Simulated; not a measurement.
System: rocksalt BaS, space group Fm-3m (No. 225), 2 atoms in the primitive cell, in a cell relaxed beforehand; cubic a = 6.425 Å. Here all lengths are changed by ±0.5 %, and the atoms are carried along without relaxing. r2SCAN, built-in PAW set, no spin polarisation, no spin-orbit coupling, 8×8×8 k mesh, 500 eV cutoff.

Unstrained, the conduction levels that are followed lie 2.58 eV (X) and 4.22 eV (Γ) above the valence top at Γ.

> How will the band edges respond?

For each 1 % of strain: +41 meV at X and −161 meV at Γ. Over dlnV = 3 % that gives deformation potentials of +1.4 eV at X and −5.4 eV at Γ, against the valence top.

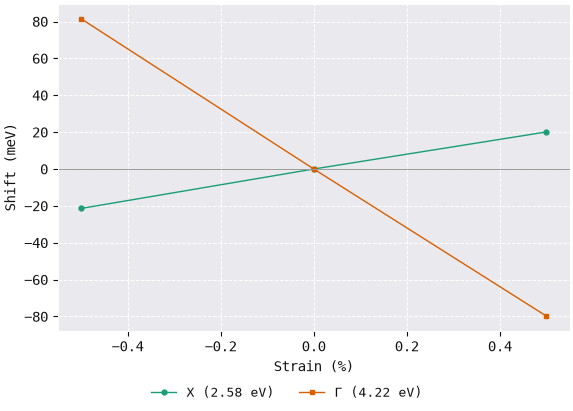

Shifts of the lowest conduction level at the points named, against the centre of the valence top at Γ (unstrained energies in the legend).

Spin-orbit coupling is left out, which matters for Ba. The PAW data sets were made with another functional. LDA, GGA and most meta-GGA functionals understate gaps.

Cost: 3 timed runs behind this (inputs of 2 atoms) needed 2.1 to 2.2 s of wall time each, on one thread of AMD EPYC 9R45 (Zen 5). The hosts were shared, so the times are rough. The program was a development build.
